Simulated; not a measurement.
## Geometry relaxation, with input and output: B₂O₃ (part 2 of 2)

The same run, continued: B₂O₃ (Cmc2₁, 10 atoms in the cell); DFT PBEsol, scalar-relativistic, plane waves, PAW, no spin polarisation; cutoff 420 eV, 6×6×6 k-mesh, Gaussian smearing of 0.02 eV. The structure derives from a Materials Project entry.

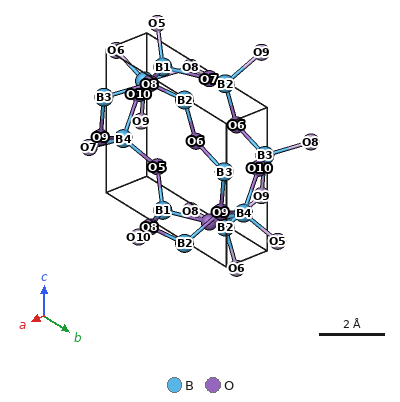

Fig. 1: The geometry at step 4 of the log (ball-and-stick view of the reduced cell, seen slightly off an axis; neighbours outside the cell are drawn fainter; atoms are numbered from 1 in the order of the input).

```
basis re-selected at this cell: Δ(F+E_penalty+E_count) = +1.916e-5 eV, ΔP = +0.014 GPa vs the last step (what re-selecting the basis moved, of the pressure what is left beyond the Pulay correction that the steps carried, after the strain that the cell walked since its last selection, with what the two solves' SCF thresholds leave and, on support functions, any second-order correction that the steps lacked; it is no measure of the basis error at this ecutwfc). This SCF's stress stands 5.69e-2 GPa from its target on what of the cell is left free (relax.cell.stress_tol is 1.00e-1 GPa) and its largest allowed force component is 7.78e-4 eV/Å (relax.f_tol is 1.00e-2 eV/Å): within both
SCF converged after 4 iterations
Free energy (F): -3984.908706 eV
Harris-Foulkes:  -3984.908706 eV  (|F-HF|=2.12e-10)
Internal energy: -3984.908706 eV  (E = F + TS)
E sigma→0 (E₀):  -3984.908706 eV
Fermi energy:    10.563620 eV
--- Per-component energies (eV) ---
  E_band       = -96.238470
  E_kinetic    = 1265.712772
  E_local      = -2358.487677  (includes V_loc(G=0)·N_el)
  E_nonlocal   = 336.679804
  E_hartree    = 803.309708
  E_xc         = -565.077668
  E_vxc        = -713.681148  (∫ρ·V_xc dr)
  E_paw        = -1222.811108  (= ΣΔE_a)
  E_vpaw       = -233.097355  (= ΣTr[D̂ρ^β])
  E_aug_tail   = 0.015630  (compensation charges beyond the density's cutoff)
  E_ewald      = -2244.520738
  E_core_change = 0.270571  (= ΣΔE_core)
  E_smearing   = -0.000000  (= −TS)
  E_closure    = 0.000000  (closes the sum)
  Σ components = -3984.908706   (vs F -3984.908706, Δ=0.00e0)
--- Forces (eV/Å), atoms counted from 1 ---
  atom   1  B     -0.00069975     0.00041221    -0.00040844
  atom   2  B      0.00069975    -0.00041221    -0.00040844
  atom   3  B     -0.00069975    -0.00041221    -0.00040844
  atom   4  B      0.00069975     0.00041221    -0.00040844
  atom   5  O      0.00000000    -0.00077769    -0.00073947
  atom   6  O      0.00000000     0.00077769    -0.00073947
  atom   7  O     -0.00026596    -0.00045092     0.00077844
  atom   8  O      0.00026596     0.00045092     0.00077844
  atom   9  O     -0.00026596     0.00045092     0.00077844
  atom  10  O      0.00026596    -0.00045092     0.00077844
  max |Σ_I F_I| component: 1.05e-6 eV/Å
--- Stress (GPa, compression-positive) ---
        4.975849       0.000000       0.000000
        0.000000       4.941460       0.000000
        0.000000       0.000000       5.044076
  P = ⅓ Tr σ = 4.9871 GPa (49.871 kbar)
--- Band table (eV; the first three rows and the last of 52) ---
  k-point 0: bands = ["-16.0189", "-12.9463", "-12.8238", "-12.5995", "-11.6385", "-11.5182", "-3.9252", "-3.3493", "-3.2139", "-1.8550", "-1.3661", "-0.6497", "0.4805", "0.5197", "1.3190", "2.0608", "4.3467", "4.3873", "4.6466", "4.7650", "4.7964", "5.5219", "5.8060", "5.9251", "14.9285", "15.1958", "15.7792", "16.7602", "17.0398", "18.3026", "18.8378", "19.0893", "19.5414", "19.8331"]
  k-point 1: bands = ["-15.8769", "-13.2869", "-12.7917", "-12.5958", "-11.5824", "-11.5104", "-3.6084", "-3.5684", "-3.4139", "-1.7641", "-1.2560", "-0.3215", "0.5323", "0.8696", "1.0534", "1.8605", "3.9292", "4.4319", "4.6528", "4.7288", "5.1099", "5.2123", "5.9073", "5.9119", "15.4014", "15.4877", "16.0060", "16.6853", "16.8995", "18.1330", "18.2084", "19.0134", "19.1339", "19.7970"]
  k-point 2: bands = ["-15.4624", "-14.0276", "-12.7150", "-12.5998", "-11.5153", "-11.4947", "-4.0749", "-4.0554", "-2.1305", "-1.4475", "-0.9624", "-0.4385", "0.4945", "1.0954", "1.2043", "1.4942", "3.4993", "3.8348", "4.5474", "4.6695", "5.1786", "5.4750", "5.9592", "6.1299", "15.7466", "15.7551", "16.2055", "16.4075", "17.2236", "18.0823", "18.0936", "18.4382", "19.0254", "19.5208"]
  k-point 51: bands = ["-14.4154", "-14.4154", "-12.9059", "-12.9059", "-12.0268", "-12.0268", "-3.4369", "-3.4369", "-1.2477", "-1.2477", "0.3249", "0.3249", "0.3459", "0.3459", "1.0554", "1.0554", "3.0415", "3.0415", "4.5806", "4.5806", "4.8665", "4.8665", "5.6648", "5.6648", "15.7076", "15.7076", "15.7529", "15.7529", "18.3128", "18.3128", "18.4278", "18.4278", "19.7972", "19.7972"]
--- Relaxed structure (6 steps of the walk, 5 accepted, 1 SCFs on fresh bases) ---
  F+E_penalty+E_count = -3984.90870616 eV   max|allowed force component| = 7.783e-4 eV/Å   (the final SCF, on the basis selected at the relaxed cell)
  cell:  # Å, volume = 72.5671 Å³
    - [3.878851650264801, -2.280891822958511, 0.0]
    - [3.878851650264801, 2.280891822958511, 0.0]
    - [0.0, 0.0, 4.101114056774238]
  atoms:
    - { symbol: B, position: [0.32566459091207345, 0.0029887248566612956, 0.4322756747393785] }
    - { symbol: B, position: [0.6743354090879266, 0.9970112751433386, 0.9322756747393789] }
    - { symbol: B, position: [0.0029887248566612956, 0.32566459091207345, 0.9322756747393789] }
    - { symbol: B, position: [0.9970112751433386, 0.6743354090879266, 0.4322756747393785] }
    - { symbol: O, position: [0.2549868105685372, 0.7450131894314628, 0.5054871372028938] }
    - { symbol: O, position: [0.7450131894314628, 0.2549868105685372, 1.005487137202894] }
    - { symbol: O, position: [0.6619306038313423, 0.9268943566804383, 0.5786797616091744] }
    - { symbol: O, position: [0.33806939616865783, 0.07310564331956174, 0.07867976160917449] }
    - { symbol: O, position: [0.9268943566804383, 0.6619306038313423, 0.07867976160917449] }
    - { symbol: O, position: [0.07310564331956174, 0.33806939616865783, 0.5786797616091744] }
```

**Trajectory as extended XYZ (Å, eV, eV/Å), 7 frames, from step=1 to step=7**
```
10
Lattice="3.8735 -2.2888 0.0000 3.8735 2.2888 0.0000 0.0000 0.0000 4.0926" Properties=species:S:1:pos:R:3:forces:R:3 step=1 energy=-3984.88119 pressure_GPa=9.07
B     1.2793   -0.7270    1.7693    0.1747   0.0315  -0.0301
B     6.4677    0.7270    3.8156   -0.1747  -0.0315  -0.0301
B     1.2793    0.7270    3.8156    0.1747  -0.0315  -0.0301
B     6.4677   -0.7270    1.7693   -0.1747   0.0315  -0.0301
O     3.8735    1.1681    2.0463    0.0000  -0.3326   0.2134
O     3.8735   -1.1681    4.0926    0.0000   0.3326   0.2134
O     6.1248    0.5964    2.3794    0.0890   0.0603  -0.0766
O     1.6223   -0.5964    0.3331   -0.0890  -0.0603  -0.0766
O     6.1248   -0.5964    0.3331    0.0890  -0.0603  -0.0766
O     1.6223    0.5964    2.3794   -0.0890   0.0603  -0.0766
10
Lattice="3.8842 -2.2830 0.0000 3.8842 2.2830 0.0000 0.0000 0.0000 4.0916" Properties=species:S:1:pos:R:3:forces:R:3 step=2 energy=-3984.89519 pressure_GPa=7.75
B     1.2804   -0.7309    1.7691    0.0783   0.0326  -0.0179
B     6.4880    0.7309    3.8149   -0.0783  -0.0326  -0.0179
B     1.2804    0.7309    3.8149    0.0783  -0.0326  -0.0179
B     6.4880   -0.7309    1.7691   -0.0783   0.0326  -0.0179
O     3.8842    1.1502    2.0511    0.0000  -0.2285   0.1494
O     3.8842   -1.1502    4.0969    0.0000   0.2285   0.1494
O     6.1500    0.5970    2.3759    0.0600   0.0561  -0.0568
O     1.6185   -0.5970    0.3301   -0.0600  -0.0561  -0.0568
O     6.1500   -0.5970    0.3301    0.0600  -0.0561  -0.0568
O     1.6185    0.5970    2.3759   -0.0600   0.0561  -0.0568
10
Lattice="3.8869 -2.2774 0.0000 3.8869 2.2774 0.0000 0.0000 0.0000 4.0988" Properties=species:S:1:pos:R:3:forces:R:3 step=3 energy=-3984.90754 pressure_GPa=5.11
B     1.2765   -0.7390    1.7727    0.0260   0.0640  -0.0204
B     6.4973    0.7390    3.8222   -0.0260  -0.0640  -0.0204
B     1.2765    0.7390    3.8222    0.0260  -0.0640  -0.0204
B     6.4973   -0.7390    1.7727   -0.0260   0.0640  -0.0204
O     3.8869    1.1166    2.0683    0.0000  -0.0542   0.0394
O     3.8869   -1.1166    4.1177    0.0000   0.0542   0.0394
O     6.1746    0.6025    2.3728   -0.0055   0.0016   0.0007
O     1.5991   -0.6025    0.3234    0.0055  -0.0016   0.0007
O     6.1746   -0.6025    0.3234   -0.0055  -0.0016   0.0007
O     1.5991    0.6025    2.3728    0.0055   0.0016   0.0007
10
Lattice="3.8740 -2.2820 0.0000 3.8740 2.2820 0.0000 0.0000 0.0000 4.1042" Properties=species:S:1:pos:R:3:forces:R:3 step=4 energy=-3984.90736 pressure_GPa=4.84 accepted=F
B     1.2756   -0.7328    1.7731   -0.1196  -0.0811   0.0487
B     6.4724    0.7328    3.8252    0.1196   0.0811   0.0487
B     1.2756    0.7328    3.8252   -0.1196   0.0811   0.0487
B     6.4724   -0.7328    1.7731    0.1196  -0.0811   0.0487
O     3.8740    1.1167    2.0751    0.0000   0.0701  -0.0365
O     3.8740   -1.1167    4.1272    0.0000  -0.0701  -0.0365
O     6.1554    0.6043    2.3758   -0.0208   0.0210  -0.0304
O     1.5926   -0.6043    0.3237    0.0208  -0.0210  -0.0304
O     6.1554   -0.6043    0.3237   -0.0208  -0.0210  -0.0304
O     1.5926    0.6043    2.3758    0.0208   0.0210  -0.0304
10
Lattice="3.8806 -2.2798 0.0000 3.8806 2.2798 0.0000 0.0000 0.0000 4.1013" Properties=species:S:1:pos:R:3:forces:R:3 step=5 energy=-3984.90864 pressure_GPa=5.01
B     1.2749   -0.7368    1.7731    0.0176   0.0166  -0.0053
B     6.4863    0.7368    3.8238   -0.0176  -0.0166  -0.0053
B     1.2749    0.7368    3.8238    0.0176  -0.0166  -0.0053
B     6.4863   -0.7368    1.7731   -0.0176   0.0166  -0.0053
O     3.8806    1.1165    2.0717    0.0000  -0.0094   0.0134
O     3.8806   -1.1165    4.1223    0.0000   0.0094   0.0134
O     6.1652    0.6037    2.3738    0.0040  -0.0020  -0.0014
O     1.5960   -0.6037    0.3232   -0.0040   0.0020  -0.0014
O     6.1652   -0.6037    0.3232    0.0040   0.0020  -0.0014
O     1.5960    0.6037    2.3738   -0.0040  -0.0020  -0.0014
10
Lattice="3.8789 -2.2809 0.0000 3.8789 2.2809 0.0000 0.0000 0.0000 4.1011" Properties=species:S:1:pos:R:3:forces:R:3 step=6 energy=-3984.90872 pressure_GPa=4.97
B     1.2748   -0.7360    1.7728   -0.0008   0.0002  -0.0007
B     6.4829    0.7360    3.8234    0.0008  -0.0002  -0.0007
B     1.2748    0.7360    3.8234   -0.0008  -0.0002  -0.0007
B     6.4829   -0.7360    1.7728    0.0008   0.0002  -0.0007
O     3.8789    1.1177    2.0731    0.0000  -0.0007  -0.0007
O     3.8789   -1.1177    4.1236    0.0000   0.0007  -0.0007
O     6.1628    0.6044    2.3732   -0.0002  -0.0003   0.0011
O     1.5949   -0.6044    0.3227    0.0002   0.0003   0.0011
O     6.1628   -0.6044    0.3227   -0.0002   0.0003   0.0011
O     1.5949    0.6044    2.3732    0.0002  -0.0003   0.0011
10
Lattice="3.8789 -2.2809 0.0000 3.8789 2.2809 0.0000 0.0000 0.0000 4.1011" Properties=species:S:1:pos:R:3:forces:R:3 step=7 energy=-3984.90871 pressure_GPa=4.99
B     1.2748   -0.7360    1.7728   -0.0007   0.0004  -0.0004
B     6.4829    0.7360    3.8234    0.0007  -0.0004  -0.0004
B     1.2748    0.7360    3.8234   -0.0007  -0.0004  -0.0004
B     6.4829   -0.7360    1.7728    0.0007   0.0004  -0.0004
O     3.8789    1.1177    2.0731    0.0000  -0.0008  -0.0007
O     3.8789   -1.1177    4.1236    0.0000   0.0008  -0.0007
O     6.1628    0.6044    2.3732   -0.0003  -0.0005   0.0008
O     1.5949   -0.6044    0.3227    0.0003   0.0005   0.0008
O     6.1628   -0.6044    0.3227   -0.0003   0.0005   0.0008
O     1.5949    0.6044    2.3732    0.0003  -0.0005   0.0008
```

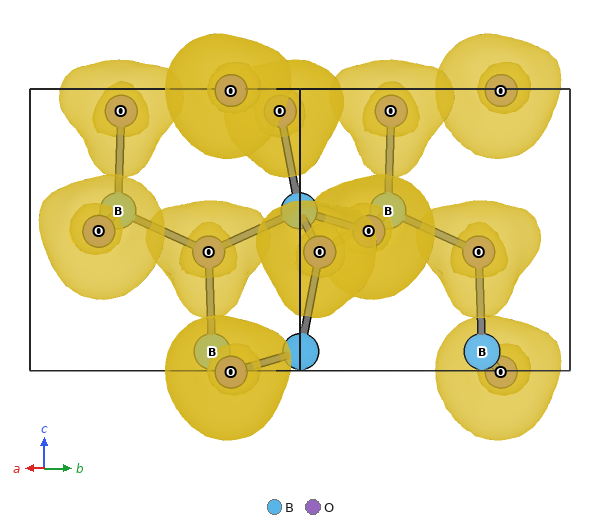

Fig. 2: Isosurface of the electron localisation function at 0.7 (yellow), seen along [110]. Only the valence region is drawn (cores and ρ < 0.01 e/Å³ removed). Sticks mark near contacts. The outline is the cell set on symmetry axes. Values along some short contacts: The fields are those of the smooth PAW valence density.

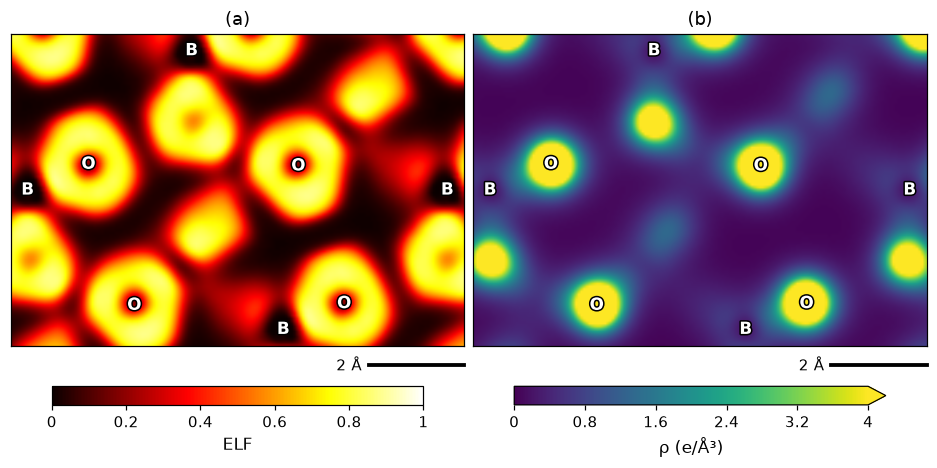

Fig. 3: (a) ELF; (b) valence electron density on the (111) plane of the conventional cell. B–O (1.38 Å): the density is about 2 e/Å³ at the midpoint; the ELF peaks at about 0.90 between the atoms (a polar covalent bond). Away from the nuclei the density in this plane falls to 0.03 e/Å³ at its lowest.

This output came from the following input.

**Input**
```yaml
crystal:
  lattice:
    - [3.8735239416, -2.2887586488, 0.0]
    - [3.8735239416, 2.2887586488, 0.0]
    - [0.0, 0.0, 4.0926392302]
  atoms:
    - { symbol: B, position: [0.3239499571, 0.0063242502, 0.4323088953] }
    - { symbol: B, position: [0.6760500429, 0.9936757498, 0.9323088953] }
    - { symbol: B, position: [0.0063242502, 0.3239499571, 0.9323088953] }
    - { symbol: B, position: [0.9936757498, 0.6760500429, 0.4323088953] }
    - { symbol: O, position: [0.2448210839, 0.7551789161, 0.4999896189] }
    - { symbol: O, position: [0.7551789161, 0.2448210839, 0.9999896189] }
    - { symbol: O, position: [0.6603035355, 0.9208874839, 0.5813953002] }
    - { symbol: O, position: [0.3396964645, 0.0791125161, 0.0813953002] }
    - { symbol: O, position: [0.9208874839, 0.6603035355, 0.0813953002] }
    - { symbol: O, position: [0.0791125161, 0.3396964645, 0.5813953002] }
basis:
  ecutwfc: 420
kpoints:
  mp_grid: { grid: [6, 6, 6] }
hamiltonian:
  xc: pbesol
scf:
  occupations: { method: gaussian, width: 0.02 }
output:
  forces: true
  stress: true
  eigenvalues: true
  write_density: true
  write_potential: true
  elf: true
  volumetric_format: npy
relax:
  adjacent_minimum: "off"
  f_tol: 0.01
  max_steps: 30
  cell: { stress_tol: 0.1, fix: [volume] }
```

Launch command:
```bash
dft run input.yaml --threads 4 --pin off --max-ram 10240MiB --backend cpu --events-out ev --progress --plain --runs-dir out
```

**Summary**

```csv
quantity,value
outcome,converged
space group (tolerance 0.01 Å),Cmc2₁ (36)
electrons treated,48
free energy,−3984.9087 eV
Fermi energy,10.564 eV
gap on the k-point mesh,8.73 eV
pressure,4.99 GPa
final volume,72.57 Å³
largest force (length of the vector) at the end,0.001 eV/Å
final cell,"a = 4.500 Å, b = 4.500 Å, c = 4.101 Å, α = 90.00°, β = 90.00°, γ = 60.91°"
hardware,"4 threads of Intel Xeon @ 2.50GHz (Skylake/Cascade Lake), 189 GiB of memory available, shared host"
wall time,72 s (CPU time 3.6 min)
peak memory,0.45 GiB
```
